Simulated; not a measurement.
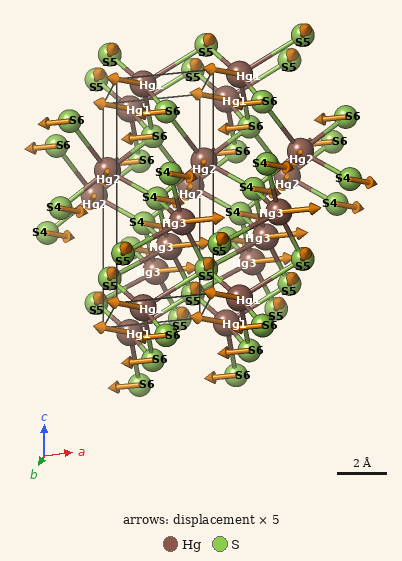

This is a relaxation of a crystal of HgS (a generated structure, set up in P3_121) (coarse preliminary run). The starting structure is drawn; orange arrows show the displacements (the part carried along by the change of the cell is left out), magnified 5 times.

The picture is a ball-and-stick view of the cell of the calculation, repeated 2 × 2 × 1 with one cell outlined, seen from a free direction.

Case: Te → S on all its sites, cell and atoms relaxed.

Level of theory: DFT PBE, scalar-relativistic, plane waves, PAW. Settings: plane-wave cutoff 420 eV; k-point mesh 6 × 6 × 2; occupations gaussian; smearing width 0.1 eV; no spin polarisation; cell and atoms relaxed; force threshold 0.05 eV/Å; at most 60 steps.

Q: Describe the change and its energy.

A: After 5 accepted moves (6 points after the start) the energy has fallen by 51.3 meV per atom. The largest force component goes from 0.67 to 0.0097 eV/Å. Pressure: −3.27 GPa at the start and −0.04 GPa at the end. At 1 point the geometry stayed and the basis and grid were re-selected for the new cell (energy shift of 0.3 meV per atom at most each time). The largest moves relative to the cell, 0.39 Å, are those of Hg1, Hg2 and Hg3. Hg1 goes along [−1 −1 0]. By element the largest moves are Hg 0.39 Å, S 0.29 Å. The volume changes by +7.9 %, with a = b 4.332 → 4.439 Å (+2.5 %), c 9.547 → 9.811 Å (+2.8 %). Near-neighbour distances that change, for instance: Hg1–S5 3.076 → 3.457 Å, Hg1–S5 (another image) 2.513 → 2.376 Å. Among the angles between lasting bonds that change: S4–Hg3–S5 167.7° → 178.3°. The space group stays P3_121 (No. 152). Cost: 16 s on 1 thread of AMD EPYC 9R45 96-Core Processor (Zen 5) (shared host), peak memory 0.48 GiB.
